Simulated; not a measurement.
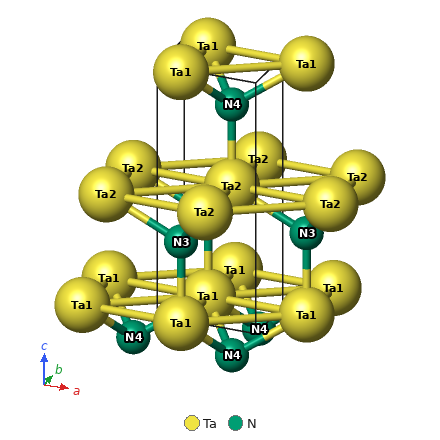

The system is TaN (P6_3mc, No. 186; 4 atoms in the cell); the picture shows the reference structure. The energy is mapped over volume and the cell's shape. First axis: volume per atom. Second axis: c/a of the conventional cell. Nothing is relaxed (fractional coordinates fixed). Grid: 7 × 7 points. Points are written as (first, second). Energies: meV/atom, counted from the lowest grid point. Level of theory: DFT PBEsol, scalar-relativistic, plane waves, PAW. Settings: cutoff 520 eV, k-mesh 18×18×8 in the order of the run's cell vectors, gaussian smearing 0.15 eV, no spin polarisation.

Its coordinates:

```
CELL_PARAMETERS angstrom
3.12199 0.00000 0.00000
-1.56099 2.70372 0.00000
0.00000 0.00000 6.05163
ATOMIC_POSITIONS crystal
Ta 0.33333 0.66667 0.03010
Ta 0.66667 0.33333 0.53010
N 0.33333 0.66667 0.35490
N 0.66667 0.33333 0.85490
```

The input of one point:

```yaml
crystal:
  lattice:
    - [3.1219875651, 0.0, 0.0]
    - [-1.5609937826, 2.7037205417, 0.0]
    - [0.0, 0.0, 6.05162987]
  atoms:
    - { symbol: Ta, position: [0.3333333333, 0.6666666667, 0.0301041378] }
    - { symbol: Ta, position: [0.6666666667, 0.3333333333, 0.5301041378] }
    - { symbol: "N", position: [0.3333333333, 0.6666666667, 0.3548958622] }
    - { symbol: "N", position: [0.6666666667, 0.3333333333, 0.8548958622] }
basis:
  ecutwfc: 520.0
kpoints:
  mp_grid: { grid: [18, 18, 8] }
hamiltonian:
  xc: pbesol
  pseudopotentials: { kind: paw, paw: { folder: soft_1 } }
scf:
  occupations: { method: gaussian, width: 0.15 }
output:
  forces: true
  stress: true
  eigenvalues: true
```

Range: volume per atom from 11.24 to 14.30 Å³; c/a of the conventional cell from 1.718 to 2.187.

What will the energy surface look like?

Answer. The lowest grid point is at (12.77 Å³, 1.938). It is the only kind of minimum in the scanned range. The highest grid point, (11.24 Å³, 1.718), lies 516 meV/atom above the lowest. Round the minimum the valley is somewhat tilted: raising volume per atom shifts the best value of c/a of the conventional cell downwards (coupling k₁₂/√(k₁₁k₂₂) about 0.2).

```tsv
c/a of the conventional cell ↓, volume per atom →	11.24	11.75	12.26	12.77	13.28	13.79	14.30
2.187	302	205	157	151	177	230	305
2.101	227	127	77	69	95	148	223
2.018	190	84	30	18	40	91	163
1.938	196	81	19	0	16	61	129
1.862	250	122	49	19	27	63	124
1.789	356	211	122	80	75	100	151
1.718	516	351	243	184	163	174	212
```

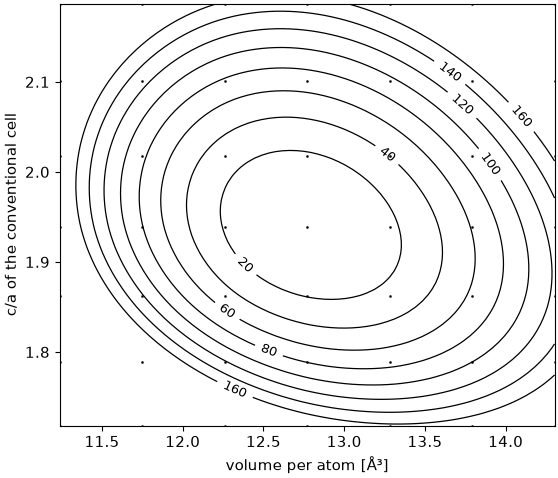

In the figure: contour lines labelled in meV/atom (none above 160), dots at the grid points. Between grid points the surface is interpolated.

Time for the 49 points that were run: 18 min on 2 threads of Arm Neoverse N1, with other jobs on the host.
